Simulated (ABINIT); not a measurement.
Optical-spectrum calculation, with input and output: BaTiO3 (part 2 of 2)

Continued. System: BaTiO3 (Pm-3m, 5 atoms in the cell). Method: Kohn-Sham DFT of a periodic cell, LDA, PseudoDojo NC SR LDA v0.4 stringent, no spin polarisation (ABINIT 10.8.3); cutoff 1142.88 eV, 8×8×8 k-mesh, fixed occupations. The structure derives from an entry of the Crystallography Open Database.

Geometry of the input (Å; fractional positions):
```
4.0060  0.0000  0.0000
0.0000  4.0060  0.0000
0.0000  0.0000  4.0060
Ba 0.5000  0.5000  0.5000
Ti 0.0000  0.0000  0.0000
O  0.0000  0.0000  0.5000
O  0.0000  0.5000  0.0000
O  0.5000  0.0000  0.0000
```

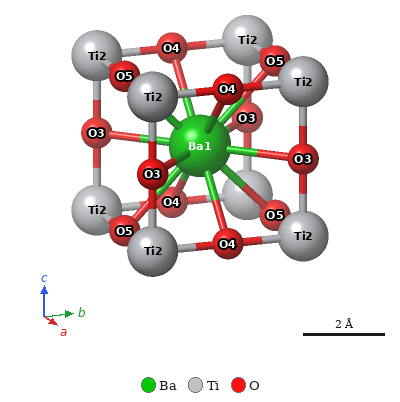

Figure 1. The input geometry (ball-and-stick view of the cell of the calculation, seen slightly off an axis; atoms are numbered from 1 in the order of the input). An atom can appear more than once, as a periodic image.

**Output, continued**
```
--- !ResultsGS
iteration_state: {dtset: 1, }
comment   : Summary of ground state results
lattice_vectors:
- [  7.5702429,   0.0000000,   0.0000000, ]
- [  0.0000000,   7.5702429,   0.0000000, ]
- [  0.0000000,   0.0000000,   7.5702429, ]
lattice_lengths: [   7.57024,    7.57024,    7.57024, ]
lattice_angles: [ 90.000,  90.000,  90.000, ] # degrees, (23, 13, 12)
lattice_volume:   4.3383984E+02
convergence: {deltae:  2.615E-12, res2:  4.631E-13, residm:  3.616E-18, diffor: null, }
etotal    :  -1.37448104E+02
entropy   :   0.00000000E+00
fermie    :   2.27950830E-01
cartesian_stress_tensor: # hartree/bohr^3
- [  3.06639123E-04,   0.00000000E+00,   0.00000000E+00, ]
- [  0.00000000E+00,   3.06639123E-04,   0.00000000E+00, ]
- [  0.00000000E+00,   0.00000000E+00,   3.06639123E-04, ]
pressure_GPa:  -9.0216E+00
xred      :
- [  5.0000E-01,   5.0000E-01,   5.0000E-01, Ba]
- [  0.0000E+00,   0.0000E+00,   0.0000E+00, Ti]
- [  0.0000E+00,   0.0000E+00,   5.0000E-01,  O]
- [  0.0000E+00,   5.0000E-01,   0.0000E+00,  O]
- [  5.0000E-01,   0.0000E+00,   0.0000E+00,  O]
cartesian_forces: # hartree/bohr
- [ -0.00000000E+00,  -0.00000000E+00,  -0.00000000E+00, ]
- [ -0.00000000E+00,  -0.00000000E+00,  -0.00000000E+00, ]
- [ -0.00000000E+00,  -0.00000000E+00,  -0.00000000E+00, ]
- [ -0.00000000E+00,  -0.00000000E+00,  -0.00000000E+00, ]
- [ -0.00000000E+00,  -0.00000000E+00,  -0.00000000E+00, ]
force_length_stats: {min:   0.00000000E+00, max:   0.00000000E+00, mean:   0.00000000E+00, }
...

 Integrated electronic density in atomic spheres:
 ------------------------------------------------
 Atom  Sphere_radius  Integrated_density
    1        2.00000          5.22018229
    2        2.00000          9.36235019
    3        2.00000          6.15425942
    4        2.00000          6.15425942
    5        2.00000          6.15425942
================================================================================

 ----iterations are completed or convergence reached----

 Mean square residual over all n,k,spin=   77.352E-20; max=  36.162E-19
 reduced coordinates (array xred) for    5 atoms
       0.500000000000      0.500000000000      0.500000000000
       0.000000000000      0.000000000000      0.000000000000
       0.000000000000      0.000000000000      0.500000000000
       0.000000000000      0.500000000000      0.000000000000
       0.500000000000      0.000000000000      0.000000000000
 rms dE/dt=  0.0000E+00; max dE/dt=  0.0000E+00; dE/dt below (all hartree)
    1       0.000000000000      0.000000000000      0.000000000000
    2       0.000000000000      0.000000000000      0.000000000000
    3       0.000000000000      0.000000000000      0.000000000000
    4       0.000000000000      0.000000000000      0.000000000000
    5       0.000000000000      0.000000000000      0.000000000000

 cartesian coordinates (angstrom) at end:
    1      2.00299999865415     2.00299999865415     2.00299999865415
    2      0.00000000000000     0.00000000000000     0.00000000000000
    3      0.00000000000000     0.00000000000000     2.00299999865415
    4      0.00000000000000     2.00299999865415     0.00000000000000
    5      2.00299999865415     0.00000000000000     0.00000000000000

 cartesian forces (hartree/bohr) at end:
    1     -0.00000000000000    -0.00000000000000    -0.00000000000000
    2     -0.00000000000000    -0.00000000000000    -0.00000000000000
    3     -0.00000000000000    -0.00000000000000    -0.00000000000000
    4     -0.00000000000000    -0.00000000000000    -0.00000000000000
    5     -0.00000000000000    -0.00000000000000    -0.00000000000000
 frms,max,avg= 0.0000000E+00 0.0000000E+00   0.000E+00  0.000E+00  0.000E+00 h/b

 cartesian forces (eV/Angstrom) at end:
    1     -0.00000000000000    -0.00000000000000    -0.00000000000000
    2     -0.00000000000000    -0.00000000000000    -0.00000000000000
    3     -0.00000000000000    -0.00000000000000    -0.00000000000000
    4     -0.00000000000000    -0.00000000000000    -0.00000000000000
    5     -0.00000000000000    -0.00000000000000    -0.00000000000000
 frms,max,avg= 0.0000000E+00 0.0000000E+00   0.000E+00  0.000E+00  0.000E+00 e/A
 length scales=  7.570242855300  7.570242855300  7.570242855300 bohr
              =  4.005999997308  4.005999997308  4.005999997308 angstroms
 Fermi (or HOMO) energy (hartree) =   0.22795   Average Vxc (hartree)=  -0.43867
 Eigenvalues (hartree) for nkpt=  20  k points:
 kpt#   1, nband= 20, wtk=  0.01563, kpt=  0.0625  0.0625  0.0625 (reduced coord)
  -1.82689   -0.96523   -0.96522   -0.96522   -0.67782   -0.37803   -0.35167   -0.35167
  -0.13184   -0.13184   -0.12922    0.13899    0.14329    0.14329    0.18108    0.18108
   0.19023    0.21400    0.22076    0.22076
 prteigrs : prtvol=0 or 1, do not print more k-points.

--- !EnergyTerms
iteration_state     : {dtset: 1, }
comment             : Components of total free energy in Hartree
kinetic             :  6.30152854918944E+01
hartree             :  2.96136545069722E+01
xc                  : -2.77310808652719E+01
Ewald energy        : -1.03574517585627E+02
psp_core            :  5.48876568189194E+00
local_psp           : -1.00093828765084E+02
non_local_psp       : -4.16638274670611E+00
total_energy        : -1.37448104281930E+02
total_energy_eV     : -3.74015345439348E+03
band_energy         : -1.09755278707003E+01
...

 Cartesian components of stress tensor (hartree/bohr^3)
  sigma(1 1)=  3.06639123E-04  sigma(3 2)=  0.00000000E+00
  sigma(2 2)=  3.06639123E-04  sigma(3 1)=  0.00000000E+00
  sigma(3 3)=  3.06639123E-04  sigma(2 1)=  0.00000000E+00

-Cartesian components of stress tensor (GPa)         [Pressure= -9.0216E+00 GPa]
- sigma(1 1)=  9.02163446E+00  sigma(3 2)=  0.00000000E+00
- sigma(2 2)=  9.02163446E+00  sigma(3 1)=  0.00000000E+00
- sigma(3 3)=  9.02163446E+00  sigma(2 1)=  0.00000000E+00

================================================================================
== DATASET  2 ==================================================================

--- !DatasetInfo
iteration_state: {dtset: 2, }
dimensions: {natom: 5, nkpt: 20, mband: 30, nsppol: 1, nspinor: 1, nspden: 1, mpw: 5668, }
cutoff_energies: {ecut:  42.0, pawecutdg:  -1.0, }
electrons: {nelect:   4.00000000E+01, charge:   0.00000000E+00, occopt:   1.00000000E+00, tsmear:   1.00000000E-02, }
meta: {optdriver: 0, ionmov: 0, optcell: 0, iscf: -2, paral_kgb: 0, }
...

 mkfilename : getden/=0, take file _DEN from output of DATASET   1.

 Exchange-correlation functional for the present dataset will be:
  LDA: Perdew-Wang 92 LSD fit to Ceperley-Alder data - ixc=7
  J.P.Perdew and Y.Wang, PRB 45, 13244 (1992)

 Real(R)+Recip(G) space primitive vectors, cartesian coordinates (Bohr,Bohr^-1):
 R(1)=  7.5702429  0.0000000  0.0000000  G(1)=  0.1320962  0.0000000  0.0000000
 R(2)=  0.0000000  7.5702429  0.0000000  G(2)=  0.0000000  0.1320962  0.0000000
 R(3)=  0.0000000  0.0000000  7.5702429  G(3)=  0.0000000  0.0000000  0.1320962
 Unit cell volume ucvol=  4.3383984E+02 bohr^3
 Angles (23,13,12)=  9.00000000E+01  9.00000000E+01  9.00000000E+01 degrees

 getcut: wavevector=  0.0000  0.0000  0.0000  ngfft=  48  48  48
         ecut(hartree)=     42.000   => boxcut(ratio)=   2.17341
--------------------------------------------------------------------------------

================================================================================
 Non-SCF case, kpt    1 (  0.06250  0.06250  0.06250), residuals and eigenvalues=
  5.56E-13  2.93E-13  4.51E-13  4.32E-13  2.77E-13  5.34E-13  2.36E-13  8.59E-13
  3.59E-13  1.56E-13  4.07E-13  2.95E-13  6.96E-13  2.95E-13  5.74E-13  7.62E-13
  2.89E-13  4.58E-13  5.58E-13  4.87E-13  7.88E-13  3.47E-13  7.62E-13  3.59E-13
  5.61E-13  3.47E-13  2.69E-13  9.27E-13  5.77E-07  4.17E-13
 -1.8269E+00 -9.6523E-01 -9.6522E-01 -9.6522E-01 -6.7782E-01 -3.7803E-01
 -3.5167E-01 -3.5167E-01 -1.3184E-01 -1.3184E-01 -1.2922E-01  1.3899E-01
  1.4329E-01  1.4329E-01  1.8108E-01  1.8108E-01  1.9023E-01  2.1400E-01
  2.2076E-01  2.2076E-01  2.9808E-01  2.9942E-01  2.9942E-01  3.8356E-01
  3.8356E-01  4.2061E-01  4.2061E-01  5.0376E-01  5.4814E-01  5.4822E-01
 prteigrs : prtvol=0 or 1, do not print more k-points.

--- !ResultsGS
iteration_state: {dtset: 2, }
comment   : Summary of ground state results
lattice_vectors:
- [  7.5702429,   0.0000000,   0.0000000, ]
- [  0.0000000,   7.5702429,   0.0000000, ]
- [  0.0000000,   0.0000000,   7.5702429, ]
lattice_lengths: [   7.57024,    7.57024,    7.57024, ]
lattice_angles: [ 90.000,  90.000,  90.000, ] # degrees, (23, 13, 12)
lattice_volume:   4.3383984E+02
convergence: {deltae:  0.000E+00, res2:  0.000E+00, residm:  9.986E-13, diffor:  0.000E+00, }
etotal    :  -1.37448104E+02
entropy   :   0.00000000E+00
fermie    :   2.27950830E-01
cartesian_stress_tensor: null
pressure_GPa: null
xred      :
- [  5.0000E-01,   5.0000E-01,   5.0000E-01, Ba]
- [  0.0000E+00,   0.0000E+00,   0.0000E+00, Ti]
- [  0.0000E+00,   0.0000E+00,   5.0000E-01,  O]
- [  0.0000E+00,   5.0000E-01,   0.0000E+00,  O]
- [  5.0000E-01,   0.0000E+00,   0.0000E+00,  O]
cartesian_forces: null
force_length_stats: {min: null, max: null, mean: null, }
...

 Integrated electronic density in atomic spheres:
 ------------------------------------------------
 Atom  Sphere_radius  Integrated_density
    1        2.00000          5.22018229
    2        2.00000          9.36235019
    3        2.00000          6.15425942
    4        2.00000          6.15425942
    5        2.00000          6.15425942
================================================================================

 ----iterations are completed or convergence reached----

 Mean square residual over all n,k,spin=   51.046E-14; max=  99.859E-14
 reduced coordinates (array xred) for    5 atoms
       0.500000000000      0.500000000000      0.500000000000
       0.000000000000      0.000000000000      0.000000000000
       0.000000000000      0.000000000000      0.500000000000
       0.000000000000      0.500000000000      0.000000000000
       0.500000000000      0.000000000000      0.000000000000

 cartesian coordinates (angstrom) at end:
    1      2.00299999865415     2.00299999865415     2.00299999865415
    2      0.00000000000000     0.00000000000000     0.00000000000000
    3      0.00000000000000     0.00000000000000     2.00299999865415
    4      0.00000000000000     2.00299999865415     0.00000000000000
    5      2.00299999865415     0.00000000000000     0.00000000000000
 length scales=  7.570242855300  7.570242855300  7.570242855300 bohr
              =  4.005999997308  4.005999997308  4.005999997308 angstroms
 Eigenvalues (hartree) for nkpt=  20  k points:
 kpt#   1, nband= 30, wtk=  0.01563, kpt=  0.0625  0.0625  0.0625 (reduced coord)
  -1.82689   -0.96523   -0.96522   -0.96522   -0.67782   -0.37803   -0.35167   -0.35167
  -0.13184   -0.13184   -0.12922    0.13899    0.14329    0.14329    0.18108    0.18108
   0.19023    0.21400    0.22076    0.22076    0.29808    0.29942    0.29942    0.38356
   0.38356    0.42061    0.42061    0.50376    0.54814    0.54822
 prteigrs : prtvol=0 or 1, do not print more k-points.

================================================================================
== DATASET  3 ==================================================================

--- !DatasetInfo
iteration_state: {dtset: 3, }
dimensions: {natom: 5, nkpt: 20, mband: 26, nsppol: 1, nspinor: 1, nspden: 1, mpw: 5668, }
cutoff_energies: {ecut:  42.0, pawecutdg:  -1.0, }
electrons: {nelect:   4.00000000E+01, charge:   0.00000000E+00, occopt:   1.00000000E+00, tsmear:   1.00000000E-02, }
meta: {optdriver: 8, wfk_task: 7, }
...

 mkfilename : getwfk/=0, take file _WFK from output of DATASET   2.

 Exchange-correlation functional for the present dataset will be:
  LDA: Perdew-Wang 92 LSD fit to Ceperley-Alder data - ixc=7
  J.P.Perdew and Y.Wang, PRB 45, 13244 (1992)

--------------------------------------------------------------------------------

 Computation of velocity matrix elements (DDK)

 Parameters extracted from the Abinit header:
    ecut:     42.0
    nkpt:    512
    mband:   30
    nsppol:  1
    nspinor: 1
    useylm:  0
    inclvkb: 2
    bmin: 1, bmax: 30
    Computing diagonal and off-diagonal matrix elements
    Between band index bmin: 1, bmax: 30

== END DATASET(S) ==============================================================
================================================================================

 -outvars: echo values of variables after computation  --------
            acell      7.5702428553E+00  7.5702428553E+00  7.5702428553E+00 Bohr
           etotal1    -1.3744810428E+02
           etotal3     0.0000000000E+00
            fcart1    -0.0000000000E+00 -0.0000000000E+00 -0.0000000000E+00
                      -0.0000000000E+00 -0.0000000000E+00 -0.0000000000E+00
                      -0.0000000000E+00 -0.0000000000E+00 -0.0000000000E+00
                      -0.0000000000E+00 -0.0000000000E+00 -0.0000000000E+00
                      -0.0000000000E+00 -0.0000000000E+00 -0.0000000000E+00
            fcart3     0.0000000000E+00  0.0000000000E+00  0.0000000000E+00
                       0.0000000000E+00  0.0000000000E+00  0.0000000000E+00
                       0.0000000000E+00  0.0000000000E+00  0.0000000000E+00
                       0.0000000000E+00  0.0000000000E+00  0.0000000000E+00
                       0.0000000000E+00  0.0000000000E+00  0.0000000000E+00
           strten1     3.0663912257E-04  3.0663912257E-04  3.0663912257E-04
                       0.0000000000E+00  0.0000000000E+00  0.0000000000E+00
           strten3     0.0000000000E+00  0.0000000000E+00  0.0000000000E+00
                       0.0000000000E+00  0.0000000000E+00  0.0000000000E+00
           xangst      2.0029999987E+00  2.0029999987E+00  2.0029999987E+00
                       0.0000000000E+00  0.0000000000E+00  0.0000000000E+00
                       0.0000000000E+00  0.0000000000E+00  2.0029999987E+00
                       0.0000000000E+00  2.0029999987E+00  0.0000000000E+00
                       2.0029999987E+00  0.0000000000E+00  0.0000000000E+00
             xred      5.0000000000E-01  5.0000000000E-01  5.0000000000E-01
                       0.0000000000E+00  0.0000000000E+00  0.0000000000E+00
                       0.0000000000E+00  0.0000000000E+00  5.0000000000E-01
                       0.0000000000E+00  5.0000000000E-01  0.0000000000E+00
                       5.0000000000E-01  0.0000000000E+00  0.0000000000E+00
 Calculation completed.
```

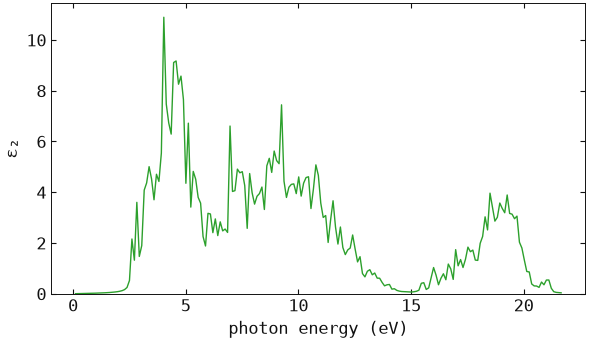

Figure 2. Imaginary part of the dielectric function (first component that the program prints). The highest peak, 10.9, lies at 4.03 eV.

**Summary**

| quantity | value |
| --- | --- |
| outcome | converged |
| space group (tolerance 0.01 Å) | Pm-3m (221) |
| electrons treated | 40 |
| free energy | −3740.1535 eV |
| pressure | −9.02 GPa |
| largest force (length of the vector) | under 0.001 eV/Å |
| hardware | 1 thread of Intel Xeon (Granite Rapids), 128 GiB of memory available, shared host |
| wall time | 6.2 min |
| peak memory | 1.5 GiB |

**Notes**

The cell is under a tension of 9.0 GPa at this level, so it is not at its volume of zero pressure.
